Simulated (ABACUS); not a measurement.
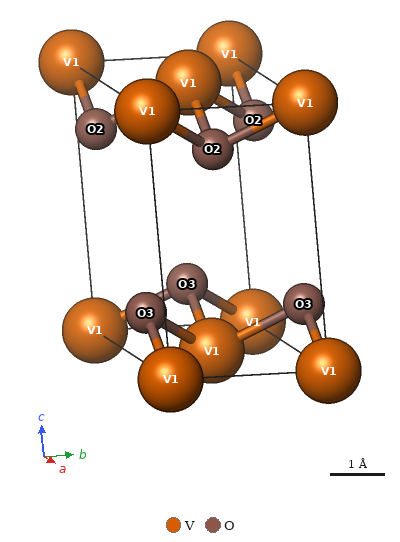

**Figure 1.** The structure (ball-and-stick view of the cell 2 times as large as that of the calculation, set on its symmetry axes, seen slightly off an axis; atoms are numbered from 1 in the order of the input). Near neighbours in the crystal (not all of them lie inside the picture): V has 6 O at 1.89 to 2.02 Å; O has 3 V at 1.89 to 2.02 Å.

## Band-structure run, with input and output: VO$_{2}$ (part 1 of 3)

- system: VO$_{2}$ (C2/m, 3 atoms in the cell)
- method: Kohn-Sham DFT of a periodic cell, SOGGA, PseudoDojo NC SR 0.4.1 PBE standard, spin-polarised (ABACUS 3.10.1)

The structure derives from a Materials Project entry.

Input file
```
INPUT_PARAMETERS
suffix              VO2
calculation         scf
basis_type          pw
pseudo_dir          ./
symmetry            1
dft_functional      GGA_X_SOGGA+GGA_C_PBE
ecutwfc             84
pseudo_rcut         10
nspin               2
nbands              24
ks_solver           dav
smearing_method     fd
smearing_sigma      0.00367493
scf_thr             1e-08
scf_nmax            100
mixing_type         broyden
mixing_beta         0.4
cal_force           1
cal_stress          1
out_chg             1
kpar                4
```

File STRU
```
ATOMIC_SPECIES
V 50.9415 V.upf
O 15.9990 O.upf

LATTICE_CONSTANT
1.8897261246

LATTICE_VECTORS
2.5120750000 -1.5335970000 0.0000000000
2.5120750000 1.5335970000 0.0000000000
-1.5529080000 0.0000000000 4.8032290000

ATOMIC_POSITIONS
Cartesian

V
0.0
1
0.0000000000 0.0000000000 0.0000000000 1 1 1 mag 2

O
0.0
2
0.0740250953 0.0000000000 3.8373957127 1 1 1 mag 0
3.3972169047 0.0000000000 0.9658332873 1 1 1 mag 0
```

File KPT
```
K_POINTS
0
Gamma
8 8 5 0 0 0
```

Launched with:
```bash
OMP_NUM_THREADS=1 mpirun -np 4 abacus > log
```

What the program printed
```
ABACUS v3.10.1

               Atomic-orbital Based Ab-initio Computation at UStc

 ------------------------------------------------------------------------------------

 READING GENERAL INFORMATION
                           global_out_dir = OUT.VO2/
                           global_in_card = INPUT
                               pseudo_dir = ./
                              orbital_dir =
                                    DSIZE = 4
                                    GSIZE = 1

 READING UNITCELL INFORMATION
                                    ntype = 2
                  lattice constant (Bohr) = 1.88973
              lattice constant (Angstrom) = 1

 READING ATOM TYPE 1
                               atom label = V
                      L=0, number of zeta = 1
                      L=1, number of zeta = 1
                      L=2, number of zeta = 1
             number of atom for this type = 1
               magnetization of element 1 = 2

 READING ATOM TYPE 2
                               atom label = O
                      L=0, number of zeta = 1
                      L=1, number of zeta = 1
                      L=2, number of zeta = 1
             number of atom for this type = 2
               magnetization of element 2 = 0

                        TOTAL ATOM NUMBER = 3
CARTESIAN COORDINATES ( UNIT =       1.889726124600 Bohr ).
    atom                   x                   y                   z     mag                  vx                  vy                  vz
tauc_V1            0.0000000000        0.0000000000        0.0000000000  2.0000        0.0000000000        0.0000000000        0.0000000000
tauc_O1            0.0740250953        0.0000000000        3.8373957127  0.0000        0.0000000000        0.0000000000        0.0000000000
tauc_O2            3.3972169047        0.0000000000        0.9658332873  0.0000        0.0000000000        0.0000000000        0.0000000000

                          Volume (Bohr^3) = 249.749
                             Volume (A^3) = 37.0089

 Lattice vectors: (Cartesian coordinate: in unit of a_0)
             +2.51207             -1.5336                  +0
             +2.51207             +1.5336                  +0
             -1.55291                  +0            +4.80323
 Reciprocal vectors: (Cartesian coordinate: in unit of 2 pi/a_0)
            +0.199039           -0.326031          +0.0643502
            +0.199039           +0.326031          +0.0643502
                   -0                  -0           +0.208193
 The esolver type has been set to : ksdft_pw

                PAO radial cut off (Bohr) = 10

 Read in pseudopotential file is V.upf
                     pseudopotential type = NC
          exchange-correlation functional = PBE
                 nonlocal core correction = 1
                        valence electrons = 13
                                     lmax = 2
                           number of zeta = 4
                     number of projectors = 6
                           L of projector = 0
                           L of projector = 0
                           L of projector = 1
                           L of projector = 1
                           L of projector = 2
                           L of projector = 2
 XC functional updated to : GGA_X_SOGGA+GGA_C_PBE
          exchange-correlation functional = GGA_X_SOGGA+GGA_C_PBE
                PAO radial cut off (Bohr) = 10

 Read in pseudopotential file is O.upf
                     pseudopotential type = NC
          exchange-correlation functional = PBE
                 nonlocal core correction = 1
                        valence electrons = 6
                                     lmax = 2
                           number of zeta = 2
                     number of projectors = 5
                           L of projector = 0
                           L of projector = 0
                           L of projector = 1
                           L of projector = 1
                           L of projector = 2
 XC functional updated to : GGA_X_SOGGA+GGA_C_PBE
          exchange-correlation functional = GGA_X_SOGGA+GGA_C_PBE
     initial pseudo atomic orbital number = 18
 The readin total magnetization is 2

 SETUP THE ELECTRONS NUMBER
             electron number of element V = 13
       total electron number of element V = 13
             electron number of element O = 6
       total electron number of element O = 12
            AUTOSET number of electrons:  = 25
                           occupied bands = 13
                                   NBANDS = 24
                                   NLOCAL = 27

%%%%%%%%%%%%%%%%%%%%%%%%%%%%%%%%%%%%%%%%%%%%%%%%%%%%%%%%%%%%%%%%%%%%%%%%%%%%%%%%%%%%%%%%%%%%%%%%%%%%%%%%%%
 Warning: the number of valence electrons in pseudopotential > 5 for V: [Ar] 3d3 4s2
 Pseudopotentials with additional electrons can yield (more) accurate outcomes, but may be less efficient.
 If you're confident that your chosen pseudopotential is appropriate, you can safely ignore this warning.
%%%%%%%%%%%%%%%%%%%%%%%%%%%%%%%%%%%%%%%%%%%%%%%%%%%%%%%%%%%%%%%%%%%%%%%%%%%%%%%%%%%%%%%%%%%%%%%%%%%%%%%%%%

 SETUP THE PLANE WAVE BASIS
 energy cutoff for charge/potential (unit:Ry) = 336
            fft grid for charge/potential = [ 36, 36, 60 ]
                        fft grid division = [ 1, 1, 1 ]
        big fft grid for charge/potential = [ 36, 36, 60 ]
                                     nbxx = 77760
                                     nrxx = 77760

 SETUP PLANE WAVES FOR CHARGE/POTENTIAL
                    number of plane waves = 25957
                         number of sticks = 735

 PARALLEL PW FOR CHARGE/POTENTIAL
     PROC   COLUMNS(POT)             PW
        1            735          25957
 --------------- sum -------------------
        1            735          25957
                            number of |g| = 6780
                                  max |g| = 30.3893
                                  min |g| = 0

----------- Double Check Mixing Parameters Begin ------------
mixing_type: broyden
mixing_beta: 0.4
mixing_gg0: 1
mixing_gg0_min: 0.1
mixing_beta_mag: 1.6
mixing_gg0_mag: 0
mixing_ndim: 8
----------- Double Check Mixing Parameters End ------------

 LATTICE VECTORS: (CARTESIAN COORDINATE: IN UNIT OF A0)
             +2.51207             -1.5336                  +0
             +2.51207             +1.5336                  +0
             -1.55291                  +0            +4.80323
                       right hand lattice = 1
                                   NORM_A = 2.9432
                                   NORM_B = 2.9432
                                   NORM_C = 5.04802
                           ALPHA (DEGREE) = 105.222
                           BETA  (DEGREE) = 105.222
                           GAMMA (DEGREE) = 62.8073

 The lattice vectors have been changed (STRU_SIMPLE.cif)

(for optimal symmetric configuration:)
                             BRAVAIS TYPE = 13
                     BRAVAIS LATTICE NAME = 13. Monoclinic A (base-center)
                                    ibrav = 13
                                    IBRAV = 13
                                  BRAVAIS = BASE CENTERED MONOLINIC CELL
                       LATTICE CONSTANT A = 5.02415
                                B/A RATIO = 0.61049
                                C/A RATIO = 1.94247
                                COS(BETA) = -0.870498
Original cell was already a primitive cell.
                        ROTATION MATRICES = 4
              PURE POINT GROUP OPERATIONS = 4
                   SPACE GROUP OPERATIONS = 4
                                       C2 = 1
                                       C3 = 0
                                       C4 = 0
                                       C6 = 0
                                       S1 = 1
                                       S3 = 0
                                       S4 = 0
                                       S6 = 0
                              POINT GROUP = C_2h
                                       C2 = 1
                                       C3 = 0
                                       C4 = 0
                                       C6 = 0
                                       S1 = 1
                                       S3 = 0
                                       S4 = 0
                                       S6 = 0
               POINT GROUP IN SPACE GROUP = C_2h

 SETUP K-POINTS
                                    nspin = 2
                   Input type of k points = Monkhorst-Pack(Gamma)
                                   nkstot = 320
                       right hand lattice = 1
(for reciprocal lattice: )
                             BRAVAIS TYPE = 13
                     BRAVAIS LATTICE NAME = 13. Monoclinic A (base-center)
                                    ibrav = 13
                       right hand lattice = 1
(for k-lattice: )
                             BRAVAIS TYPE = 13
                     BRAVAIS LATTICE NAME = 13. Monoclinic A (base-center)
                                    ibrav = 13
                       right hand lattice = 1
                        ROTATION MATRICES = 4
                               nkstot_ibz = 93
K-POINTS REDUCTION ACCORDING TO SYMMETRY
     IBZ    DIRECT_X    DIRECT_Y    DIRECT_Z  WEIGHT  ibz2bz
       1  0.00000000  0.00000000  0.00000000  0.0031       0
       2  0.12500000  0.00000000  0.00000000  0.0125       1
       3  0.25000000  0.00000000  0.00000000  0.0125       2
       4  0.37500000  0.00000000  0.00000000  0.0125       3
       5  0.50000000  0.00000000  0.00000000  0.0063       4
       6  0.12500000  0.12500000  0.00000000  0.0063       9
       7  0.25000000  0.12500000  0.00000000  0.0125      10
       8  0.37500000  0.12500000  0.00000000  0.0125      11
       9  0.50000000  0.12500000  0.00000000  0.0125      12
      10 -0.12500000  0.37500000  0.00000000  0.0125      13
      11 -0.12500000  0.25000000  0.00000000  0.0125      14
      12 -0.12500000  0.12500000  0.00000000  0.0063      15
      13  0.25000000  0.25000000  0.00000000  0.0063      18
      14  0.37500000  0.25000000  0.00000000  0.0125      19
      15  0.50000000  0.25000000  0.00000000  0.0125      20
      16 -0.25000000  0.37500000  0.00000000  0.0125      21
      17 -0.25000000  0.25000000  0.00000000  0.0063      22
      18  0.37500000  0.37500000  0.00000000  0.0063      27
      19  0.50000000  0.37500000  0.00000000  0.0125      28
      20 -0.37500000  0.37500000  0.00000000  0.0063      29
      21  0.50000000  0.50000000  0.00000000  0.0031      36
      22  0.00000000  0.00000000  0.20000000  0.0063      64
      23  0.12500000  0.00000000  0.20000000  0.0125      65
      24  0.25000000  0.00000000  0.20000000  0.0125      66
      25  0.37500000  0.00000000  0.20000000  0.0125      67
      26  0.50000000  0.00000000  0.20000000  0.0125      68
      27  0.37500000  0.00000000 -0.20000000  0.0125      69
      28  0.25000000  0.00000000 -0.20000000  0.0125      70
      29 -0.12500000  0.00000000  0.20000000  0.0125      71
      30  0.12500000  0.12500000  0.20000000  0.0063      73
[... 63 further k points ...]

                               nkstot now = 93
[... K-POINTS DIRECT COORDINATES: 93 rows ...]

           k-point number in this process = 24
       minimum distributed K point number = 23
[... stars of the k points ...]
                             nks(nspin=2) = 48
                          nkstot(nspin=2) = 186

[... K-POINTS CARTESIAN COORDINATES: 48 rows ...]

[... K-POINTS DIRECT COORDINATES: 48 rows ...]

 SETUP PLANE WAVES FOR WAVE FUNCTIONS
     energy cutoff for wavefunc (unit:Ry) = 84
              fft grid for wave functions = [ 36, 36, 60 ]
                    number of plane waves = 4187
                         number of sticks = 215

 PARALLEL PW FOR WAVE FUNCTIONS
     PROC   COLUMNS(POT)             PW
        1            215           4187
 --------------- sum -------------------
        1            215           4187

 SETUP NONLOCAL PSEUDOPOTENTIALS IN PLANE WAVE BASIS
 V non-local projectors:
 projector 1 L=0
 projector 2 L=0
 projector 3 L=1
 projector 4 L=1
 projector 5 L=2
 projector 6 L=2
 O non-local projectors:
 projector 1 L=0
 projector 2 L=0
 projector 3 L=1
 projector 4 L=1
 projector 5 L=2
      TOTAL NUMBER OF NONLOCAL PROJECTORS = 44

 Init Non-Local PseudoPotential table :
 Init Non-Local-Pseudopotential done.

                                     npwx = 3267

 Make real space PAO into reciprocal space.
       max mesh points in Pseudopotential = 1001
     dq(describe PAO in reciprocal space) = 0.01
                                    max q = 1104

 number of pseudo atomic orbitals for V is 4
WARNING: norm of atomic wavefunction # 3 of atomic type V is 0.999996, renormalized
WARNING: norm of atomic wavefunction # 4 of atomic type V is 0.999746, renormalized

 number of pseudo atomic orbitals for O is 2

 -------------------------------------------
 SELF-CONSISTENT
 -------------------------------------------
                                 init_chg = atomic

 PW ALGORITHM --------------- ION=   1  ELEC=   1--------------------------------
          total magnetism (Bohr mag/cell) = 1
       absolute magnetism (Bohr mag/cell) = 1.08639
                        nelec for spin up = 13
                      nelec for spin down = 12

 Density error is 1.21965009277
                          Error Threshold = 0.01
----------------------------------------------------------
     Energy           Rydberg                 eV
----------------------------------------------------------
 E_KohnSham     -212.8130106249      -2895.4695530326
 E_Harris       -216.5968397023      -2946.9511887432
 E_Fermi        0.6253672925         8.5085585206
----------------------------------------------------------

 PW ALGORITHM --------------- ION=   1  ELEC=   2--------------------------------
          total magnetism (Bohr mag/cell) = 0.798674528387
       absolute magnetism (Bohr mag/cell) = 1.02834591012
                        nelec for spin up = 12.8993372642
                      nelec for spin down = 12.1006627358

 Density error is 1.56871057478
                          Error Threshold = 0.00487860037109
----------------------------------------------------------
     Energy           Rydberg                 eV
----------------------------------------------------------
 E_KohnSham     -212.9039512780      -2896.7068640956
 E_Harris       -204.2025620144      -2778.3183895938
 E_Fermi        0.4630779535         6.3004987858
----------------------------------------------------------

 PW ALGORITHM --------------- ION=   1  ELEC=   3--------------------------------
          total magnetism (Bohr mag/cell) = 0.999956598635
       absolute magnetism (Bohr mag/cell) = 1.06894181195
                        nelec for spin up = 12.9999782993
                      nelec for spin down = 12.0000217007

 Density error is 0.118154238032
                          Error Threshold = 0.00487860037109
----------------------------------------------------------
     Energy           Rydberg                 eV
----------------------------------------------------------
 E_KohnSham     -213.1771833987      -2900.4243778139
 E_Harris       -214.7987660648      -2922.4871418506
 E_Fermi        0.5865677401         7.9806635287
----------------------------------------------------------

 PW ALGORITHM --------------- ION=   1  ELEC=   4--------------------------------
          total magnetism (Bohr mag/cell) = 0.999997905347
       absolute magnetism (Bohr mag/cell) = 1.14847317426
                        nelec for spin up = 12.9999989527
                      nelec for spin down = 12.0000010473

 Density error is 0.020023987557
                          Error Threshold = 0.000472616952126
----------------------------------------------------------
     Energy           Rydberg                 eV
----------------------------------------------------------
 E_KohnSham     -213.1783215934      -2900.4398637462
 E_Harris       -213.6138325430      -2906.3652942021
 E_Fermi        0.5557089497         7.5608081449
----------------------------------------------------------

 PW ALGORITHM --------------- ION=   1  ELEC=   5--------------------------------
          total magnetism (Bohr mag/cell) = 0.999971760821
       absolute magnetism (Bohr mag/cell) = 1.21805998047
                        nelec for spin up = 12.9999858804
                      nelec for spin down = 12.0000141196

 Density error is 0.00263608236566
                          Error Threshold = 8.00959502282e-05
----------------------------------------------------------
     Energy           Rydberg                 eV
----------------------------------------------------------
 E_KohnSham     -213.1815532850      -2900.4838331665
 E_Harris       -212.7959356537      -2895.2372361311
 E_Fermi        0.5447454352         7.4116418785
----------------------------------------------------------
```

Timing: the SOGGA band structure behind this (3 atoms in its input) took 73 s of wall time on 4 MPI ranks of AMD EPYC 9R14 (Zen 4). The host was shared, so the time is rough.
